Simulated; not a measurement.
Run report: H$_{2}$O, single-point calculation

H$_{2}$O (molecule in a box, 3 atoms in the cell), computed with DFT PBE+D3(BJ), scalar-relativistic, plane waves, PAW, no spin polarisation.

The structure derives from an entry of the Crystallography Open Database. It belongs to a series of runs on one base structure; here: the molecular layer at its places in the relaxed adsorbed structure. Figures and captions count atoms from 1; the log counts them from 0 in places.

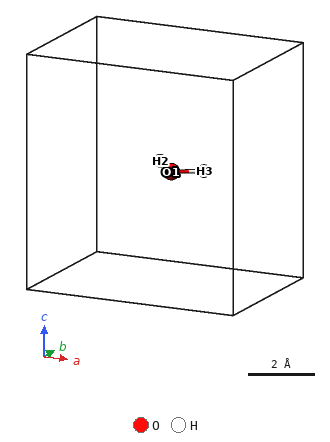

Figure 1. The input geometry (ball-and-stick view of the cell of the calculation, with the vacuum cut short, seen slightly off an axis; atoms are numbered from 1 in the order of the input). Near neighbours in the crystal (not all of them lie inside the picture): O has 2 H at 0.98 to 1.00 Å; H has 1 O at 0.98 to 1.00 Å.

Key numbers:

- outcome: converged
- electrons treated: 8
- free energy: −599.2149 eV
- Fermi energy: −4.134 eV
- gap on the k-point mesh: 5.99 eV
- largest force (length of the vector): 1.205 eV/Å
- hardware: 4 threads of Arm Neoverse V2, 24 GiB of memory available, shared host
- wall time: 1.6 s (CPU time 6 s)
- peak memory: 1 GiB

The input:
```yaml
crystal:
  lattice:
    - [8.6961437644, 0.0, 0.0]
    - [-4.3480718822, 7.531081415, 0.0]
    - [0.0, 0.0, 22.4377322818]
  atoms:
    - { symbol: O, position: [0.5478044563, 0.05932109, 0.6379680144] }
    - { symbol: H, position: [0.4753974378, 0.1136401334, 0.6476877453] }
    - { symbol: H, position: [0.6730729297, 0.1584505091, 0.6382851177] }
basis:
  ecutwfc: 420
kpoints:
  mp_grid: { grid: [2, 2, 1] }
hamiltonian:
  xc: pbe
  dispersion: d3bj
scf:
  occupations: { method: gaussian, width: 0.05 }
output:
  forces: true
  eigenvalues: true
  write_density: true
  volumetric_format: npy
efield:
  axis: 3
  dipole_correction: true
  ramp_width: 0.04
```

Launched with:
```bash
dft run input.yaml --threads 4 --pin off --max-ram 10240MiB --backend cpu --events-out ev --progress --plain --runs-dir out
```

Output:
```
Engine: dft, aarch64-unknown-linux-gnu
Pseudopotentials: kind: paw
Pseudopotential: O, paw, valence charge 6, recommended cutoff 420 eV (normal), O.paw
Pseudopotential: H, paw, valence charge 1, recommended cutoff 420 eV (normal), H.paw
Functional definition: PBE
  parameter kappa = 0.804
  parameter beta = 0.06672455060314922
  exchange = pbe_x(kappa = kappa, mu = beta*pi^2/3)
  correlation = pbe_c(beta = beta)
Crystal: 3 atoms, lattice volume = 1469.478 Å³
Basis set: ecut = 420 eV, 28917 PW (Γ), exchange–correlation on 120×120×300 points (8 copies of the dense FFT grid, shifted against one another)
Bands: 8, of which v1, the nominal top of the filled ones, is band 4 counted from 1 (3 counted from 0)
Symmetry: 1 space group operations
Space group: P1 (ITA 1), of the structure as read, at distance tolerance 1.1e-4 Å
k-points: 4
Non-local potential: O, projectors of the file, l = 0: 2, l = 1: 2, l = 2: 1
Non-local potential: H, projectors of the file, l = 0: 2, l = 1: 1
PAW form: soft (Blöchl's): semilocal exchange-correlation on the pseudo side does not see the compensation charge
PAW one-centre angular grid: O, 110 points (default); XC on 64 Gauss nodes
PAW one-centre angular grid: H, 110 points (default); XC on 64 Gauss nodes
Initial density: superposition of atomic densities (neutral atoms: chi_scale 0, normalization atom), corrected by the library's trained network
Initial wavefunctions: pseudopotential atomic-orbital guess
Functional: x = pbe(κ = 0.804, μ = 0.2195149727645171), c = pbe(β = 0.06672455060314922)
SCF iter   1: F=—  HF=-599.213787 eV  |F-HF|=—  |Δ(HF+E_count)|=         —  Δρ=3.50e-4  dr2=3.32e-3  ethr=1.77e-3  p=0.063 e·Å  D=7.79e-3 V/Å  ΔV_dip=-0.17 eV  dr2_dipole=2.64e-6  V_vac-E_F(+/−)=4.23/4.41 eV  ⟨swp⟩=7.2  Hψ=334  notcnv=0
efield: sawtooth ramp at fractional position 0.1228 (placed from the atoms, in the widest stretch of the axis that holds none; the zero of the levels goes with the place), width 0.0400; the density the first Hamiltonian is built on has a dipole p = 0.063 e·Å; the dipole correction subtracts the counter field D = 7.79e-3 V/Å, which shifts the + side's vacuum level by -0.17 eV against the − side's; the planar-averaged density in the ramp window peaks in size at 1.1e-7 e/Å³
preconditioner: auto → Resta (q_TF=auto, 1.144 Å⁻¹)  ε∞=1.1  [insulator: Δε(μ)=5.997 eV  Ē_g=9.882 eV  σ=0.050 eV  W_gap=1.00  n_scr=38 (ndim 8)  ℏωp=2.4 eV  f_vac=0.928  D(μ)=0.00/eV (n_scr^D=0)  ε∞_Penn≈1.1  vacuum switching on, ρ_ref=7.1e-3 e/Å³]
SCF iter   2: F=—  HF=-599.214260 eV  |F-HF|=—  |Δ(HF+E_count)|=   4.72e-4  Δρ=2.30e-4  dr2=5.14e-4  ethr=4.15e-5  p=0.066 e·Å  D=8.19e-3 V/Å  ΔV_dip=-0.18 eV  dr2_dipole=1.45e-7  V_vac-E_F(+/−)=4.16/4.35 eV  ⟨swp⟩=2.8  Hψ=95  notcnv=0
SCF iter   3: F=—  HF=-599.214635 eV  |F-HF|=—  |Δ(HF+E_count)|=   3.75e-4  Δρ=6.67e-5  dr2=1.16e-4  ethr=6.42e-6  p=0.067 e·Å  D=8.27e-3 V/Å  ΔV_dip=-0.19 eV  dr2_dipole=9.94e-8  V_vac-E_F(+/−)=4.17/4.35 eV  ⟨swp⟩=2.8  Hψ=54  notcnv=0
SCF iter   4: F=—  HF=-599.214810 eV  |F-HF|=—  |Δ(HF+E_count)|=   1.76e-4  Δρ=1.98e-5  dr2=8.74e-6  ethr=1.45e-6  p=0.068 e·Å  D=8.36e-3 V/Å  ΔV_dip=-0.19 eV  dr2_dipole=1.21e-8  V_vac-E_F(+/−)=4.15/4.33 eV  ⟨swp⟩=2.0  Hψ=55  notcnv=0
SCF iter   5: F=—  HF=-599.214906 eV  |F-HF|=—  |Δ(HF+E_count)|=   9.58e-5  Δρ=5.76e-6  dr2=3.04e-7  ethr=1.09e-7  p=0.068 e·Å  D=8.40e-3 V/Å  ΔV_dip=-0.19 eV  dr2_dipole=3.71e-10  V_vac-E_F(+/−)=4.14/4.33 eV  ⟨swp⟩=3.8  Hψ=63  notcnv=0
SCF iter   6: F=-599.214916 eV  HF=-599.214916 eV  |F-HF|=4.92e-8  |Δ(HF+E_count)|=   9.48e-6  Δρ=7.38e-7  dr2=5.68e-9  ethr=1.25e-9  p=0.068 e·Å  D=8.41e-3 V/Å  ΔV_dip=-0.19 eV  dr2_dipole=1.64e-14  V_vac-E_F(+/−)=4.14/4.33 eV  ⟨swp⟩=14.5  Hψ=280  notcnv=0
SCF 1 converged in 6 iterations: F = -599.214916 eV  dr2 = 5.68e-9
  greatest PAW one-centre occupation: 0.867 electrons in one spin orbital (limit 2), on the O atom at site 0 (counted from 0), in its partial waves of l = 0
```

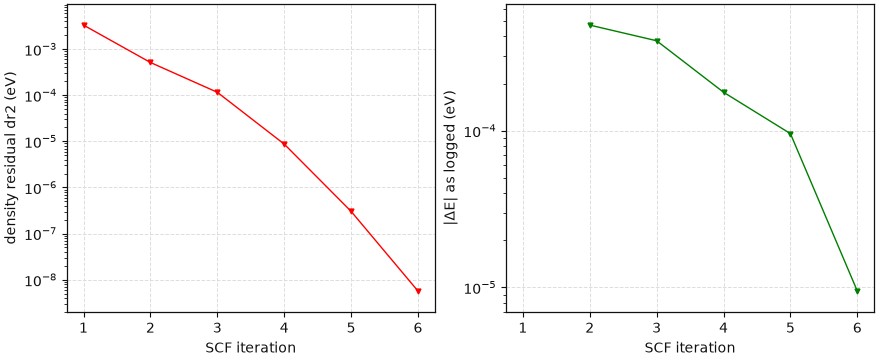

Figure 2. Convergence of the self-consistent field: density residual dr2 and size of the energy change against the SCF iteration. The residual falls at every step.

```
SCF converged after 6 iterations
Free energy (F): -599.214916 eV
Harris-Foulkes:  -599.214916 eV  (|F-HF|=4.92e-8)
Internal energy: -599.214916 eV  (E = F + TS)
E sigma→0 (E₀):  -599.214916 eV
Fermi energy:    -4.134192 eV
Dipole field:    D = 0.008411 V/Å  (p = 0.068303 e·Å, saw-weighted, corrected)
Work function:   Φ+ = 4.1405 eV   Φ− = 4.3292 eV
Levels:          The Fermi level and band energies are counted from a zero that moves with the ramp; work functions are not
--- Per-component energies (eV) ---
  E_band       = -108.468070
  E_kinetic    = 200.973146
  E_local      = -1249.133062  (includes V_loc(G=0)·N_el)
  E_nonlocal   = 51.395972
  E_hartree    = 520.499167
  E_xc         = -90.313050
  E_vxc        = -115.335134  (∫ρ·V_xc dr)
  E_paw        = -159.419295  (= ΣΔE_a)
  E_vpaw       = -37.374180  (= ΣTr[D̂ρ^β])
  E_aug_tail   = -0.000003  (compensation charges beyond the density's cutoff)
  E_efield     = 0.000287  (sawtooth field / dipole correction)
  E_vefield    = 0.006018  (∫n·V_field dr)
  E_ewald      = 126.791930
  E_disp       = -0.010008  (pairwise vdW)
  E_smearing   = -0.000000  (= −TS)
  E_closure    = 0.000000  (closes the sum)
  Σ components = -599.214916   (vs F -599.214916, Δ=0.00e0)
--- Forces (eV/Å), atoms counted from 1 ---
  atom   1  O      0.29911517     0.87140479     0.10564743
  atom   2  H      0.62005809    -0.09286042    -0.13036288
  atom   3  H     -0.91913207    -0.77848363     0.02471458
  max |Σ_I F_I| component: 6.07e-5 eV/Å
--- Band table (eV) ---
  k-point 0: bands = ["-24.9983", "-12.9165", "-9.1890", "-7.1304", "-1.1386", "0.1213", "0.2413", "0.8444"]
  k-point 1: bands = ["-24.9983", "-12.9164", "-9.1890", "-7.1303", "-0.9209", "0.3505", "0.7300", "0.8331"]
  k-point 2: bands = ["-24.9983", "-12.9164", "-9.1890", "-7.1303", "-0.8676", "0.1042", "0.7398", "0.8215"]
  k-point 3: bands = ["-24.9983", "-12.9164", "-9.1890", "-7.1303", "-0.8883", "0.1706", "0.7378", "0.8211"]
```

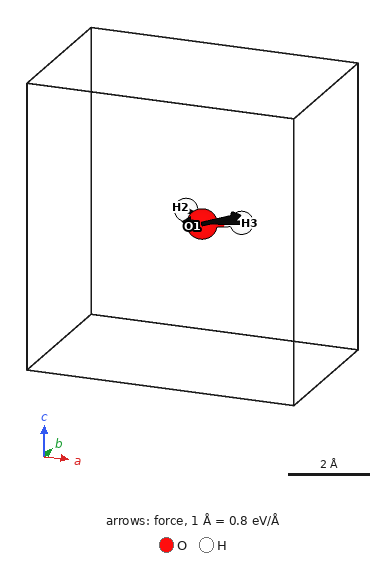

Figure 3. Forces on the atoms as black arrows (ball-and-stick view of the cell of the calculation, with the vacuum cut short, seen slightly off an axis; atoms are numbered from 1 in the order of the input). The largest act on H3 (1.20 eV/Å); O1 (0.93 eV/Å); H2 (0.64 eV/Å). The geometry is not a stationary point of this energy.

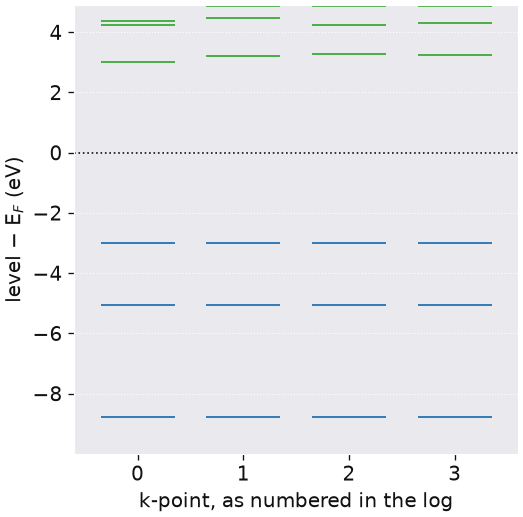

Figure 4. Kohn–Sham levels near the Fermi level (dotted) at the few k-points that the log prints; levels within 0.02 eV of each other stand side by side. Among these points the highest filled and lowest empty levels are 5.99 eV apart, which is the gap on the mesh.
